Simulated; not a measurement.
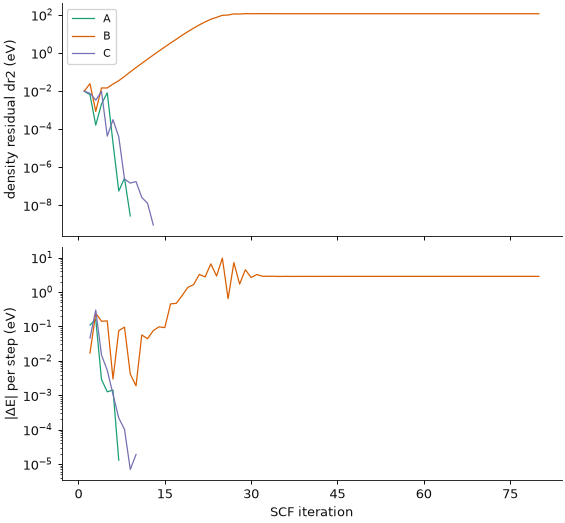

Several SCF runs on one cell, each with SCF settings of its own.
The run: Ni (Fm-3m, 1 atom in the cell), by DFT, PBE, PAW, plane waves, scalar-relativistic; cutoff 420 eV, 15×15×15 k-mesh, Gaussian smearing of 0.1 eV, collinear spins.

A: default SCF settings
B: linear mixing, beta 0.7, Kerker
C: Anderson, beta 0.8, backtracking line search

Which runs converged, and in how many iterations?

Run A converged in 9 iterations. Run C converged in 13 iterations. Run B stopped unconverged after 80 (the residual grew by about 4 orders of magnitude and ended in a two-step oscillation).

Which is quickest by iteration count?

Run A (default SCF settings), with 9 against 13 for the next.

The converged runs agree in energy within 1 meV per atom.

Time and hardware: 3 timed runs behind this (1 unconverged or failed) lasted 1.2 to 13 s of wall time each, on 2 threads of Intel Xeon Platinum 8488C (Sapphire Rapids). The hosts were shared with other jobs. The program was a development build.
